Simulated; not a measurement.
TaMoW

Input

```
crystal:
  lattice:
    - [0.0, 2.3161374016, 6.8356363372]
    - [1.6230287313, 0.0, 6.8356363372]
    - [1.6230287313, 2.3161374016, 0.0]
  atoms:
    - { symbol: W, position: [0.33609378, 0.33609378, 0.66390622] }
    - { symbol: Ta, position: [0.66630794, 0.66630794, 0.33369206] }
    - { symbol: Mo, position: [0.99759927, 0.99759927, 0.00240073] }
hamiltonian:
  xc: pbesol
  pseudopotentials: { kind: paw }
kpoints:
  mp_grid: { grid: [10, 10, 10] }
scf:
  occupations: { method: fermi_dirac, width: 0.05 }
output:
  forces: true
  stress: true
  eigenvalues: true
  write_density: true
  write_potential: true
  elf: true
  volumetric_format: npy
```

Run with:

```sh
dft run input.yaml --threads 2 --pin off --max-ram 5632MiB --backend cpu --events-out ev --progress --plain --runs-dir out
```

Below, planes, directions and counts refer to the conventional cell (a = 3.25 Å, b = 4.63 Å, c = 13.67 Å, α = 90.00°, β = 90.00°, γ = 90.00°).

Space group Fmm2; a cell that goes back to a database of computed crystals (as listed there, or changed since), not necessarily the ambient phase; computed pressure about −15 GPa in this cell.

Method: Kohn-Sham DFT of a periodic cell, PBEsol, built-in PAW.

**Predict the valence pseudo-density and electron localisation function between the atoms.**

Mo–W (2.74 Å): the density is about 0.4 e/Å³ at the midpoint; the ELF is about 0.35 at the midpoint.
Ta–Mo (2.82 Å): ρ at the midpoint is about 0.33 e/Å³; the ELF is about 0.30 at the midpoint.
Ta–W (2.83 Å): the density is about 0.34 e/Å³ at the midpoint; the ELF is about 0.35 at the midpoint.

**Metal or insulator at this level of theory?**

It is metallic or semimetallic at this level of theory: no gap opens.

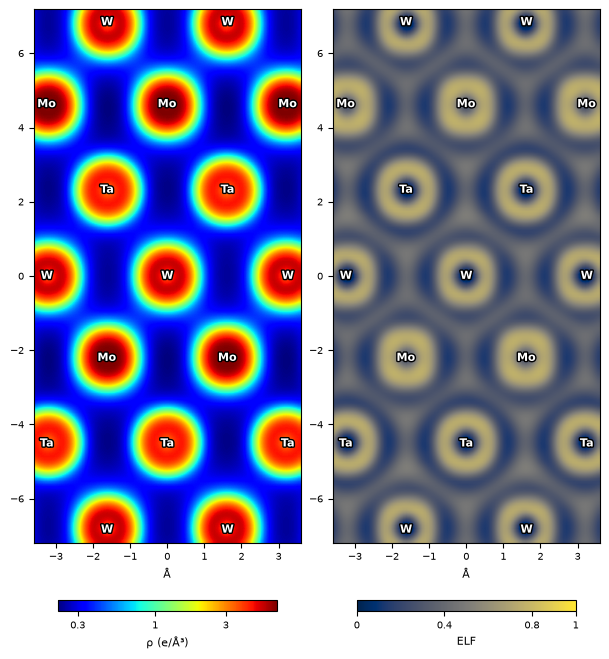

Computed valence pseudo-density and electron localisation function on the (010) plane of the conventional cell, in this order. 

The density is the valence pseudo-density of a PAW calculation; it isn't the true density close to the nuclei.
